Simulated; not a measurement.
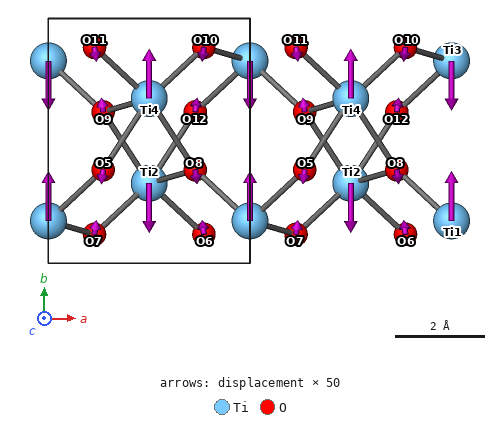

A relaxation of solid TiO2 (set up in Pbcn). The starting structure is drawn; purple arrows show the displacements (the part carried along by the change of the cell is left out), magnified 50 times.

Style: ball-and-stick. Shown: the cell of the calculation, repeated 2 × 1 × 1 with one cell outlined, along the c axis.

The run lets cell and atoms move.

All numbers below come from an electronic-structure code, Kohn-Sham DFT of a periodic cell, PBE, PseudoDojo stringent.

Input
```yaml
crystal:
  lattice:
    - [4.54534955, 0.0, 0.0]
    - [0.0, 5.51961944, 0.0]
    - [0.0, 0.0, 4.90919686]
  atoms:
    - { symbol: Ti, position: [0.0, 0.17299093, 0.75] }
    - { symbol: Ti, position: [0.5, 0.32700907, 0.25] }
    - { symbol: Ti, position: [0.0, 0.82700907, 0.25] }
    - { symbol: Ti, position: [0.5, 0.67299093, 0.75] }
    - { symbol: O, position: [0.27145062, 0.38172464, 0.91864908] }
    - { symbol: O, position: [0.77145062, 0.11827536, 0.08135092] }
    - { symbol: O, position: [0.22854938, 0.11827536, 0.41864908] }
    - { symbol: O, position: [0.72854938, 0.38172464, 0.58135092] }
    - { symbol: O, position: [0.27145062, 0.61827536, 0.41864908] }
    - { symbol: O, position: [0.77145062, 0.88172464, 0.58135092] }
    - { symbol: O, position: [0.22854938, 0.88172464, 0.91864908] }
    - { symbol: O, position: [0.72854938, 0.61827536, 0.08135092] }
hamiltonian:
  xc: pbe
  pseudopotentials: { kind: nc, accuracy: stringent }
kpoints:
  mp_grid: { grid: [6, 5, 6] }
scf:
  occupations: { method: fermi_dirac, width: 0.05 }
output:
  forces: true
  stress: true
  eigenvalues: true
relax:
  f_tol: 0.01
  max_steps: 40
  cell: { stress_tol: 0.05 }
```

Run as
```bash
dft run input.yaml --threads 4 --pin off --max-ram 11264MiB --backend cpu --events-out ev --progress --plain --runs-dir out
```

> Atoms of which element are displaced furthest, and by how much?

Titanium: up to 0.023 Å, against 0.007 Å for oxygen.

> What did the optimiser do to the structure, and how much energy did it gain?

The largest moves relative to the cell, 0.023 Å, are those of Ti1, Ti2, Ti3 and Ti4. Ti2 goes along −b. Largest moves by element: Ti 0.023 Å, O 0.007 Å. The drawn cell changes as follows: a 4.545 → 4.576 Å (+0.7 %), b 5.520 → 5.568 Å (+0.9 %), c 4.909 → 4.922 Å (+0.3 %); the volume changes by +1.8 %. Near-neighbour distances that change, for instance: Ti1–Ti3 3.110 → 3.153 Å, Ti1–O10 2.085 → 2.124 Å, Ti1–O6 1.954 → 1.963 Å, Ti1–O5 1.880 → 1.875 Å. The space group stays Pbcn (No. 60). The energy falls by 2.6 meV per atom in 4 accepted moves (6 points after the start). The largest force component goes from 0.11 to 0.00096 eV/Å. Pressure: 3.68 GPa at the start and 0.01 GPa at the end. The line search rejected the trial step at point 3 of the run, counted from 0. At 1 point the geometry stayed and the basis and grid were re-selected for the new cell (energy shift of less than 0.05 meV per atom at most each time).

The PBE cell relaxation behind this (12 atoms in its input) took 3.5 min of wall time on 4 threads of Arm Neoverse V1, with a peak memory of 1.7 GiB. The host was shared with other jobs. The program was a development build.
